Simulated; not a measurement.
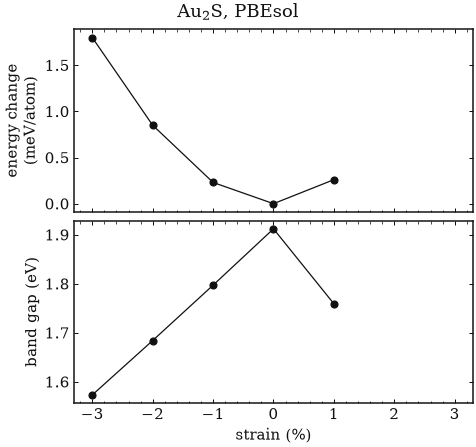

The picture above shows the energy change and band gap against strain for Au₂S, space group Pn-3m (No. 224).

Starting cell:
```xyz
6
Lattice="5.2368 0.0000 0.0000 0.0000 5.2368 0.0000 0.0000 0.0000 5.2368" Properties=species:S:1:pos:R:3 pbc="T T T"
S     0.0000    0.0000    0.0000
S     2.6184    2.6184    2.6184
Au    1.3092    1.3092    1.3092
Au    1.3092    3.9276    3.9276
Au    3.9276    3.9276    1.3092
Au    3.9276    1.3092    3.9276
```

Method: energy, stress and cell of a relaxed crystal along a series of strains, atoms and what the cell freedom names relaxed within the symmetry; plane waves with PAW datasets, Γ-centred k mesh; energies extrapolated to zero smearing. Level: PBEsol, no spin polarisation.

- wave cutoff: 420 eV
- k mesh: 6×6×6
- occupations: Gaussian
- smearing width: 0.02 eV
- strain kind: biaxial in the ab plane
- cell freedom: length and tilt of c free

The points at strain 2 % and 3 % are left out of the plot. What values does the calculation give there?

| strain (%) | energy change (meV/atom) | band gap (eV) |
| --- | --- | --- |
| 2 | 1.10 | 1.613 |
| 3 | 2.62 | 1.469 |

Wall-clock times with 6 atoms in the input: PBEsol single point, 6.2 s on one thread of Arm Neoverse V2; PBEsol cell relaxation (6 runs), 65 to 86 s each on one thread of Arm Neoverse V1. The times give a sense of scale, and aren't a controlled comparison. The hosts were shared, so the times are rough. The program was a development build.
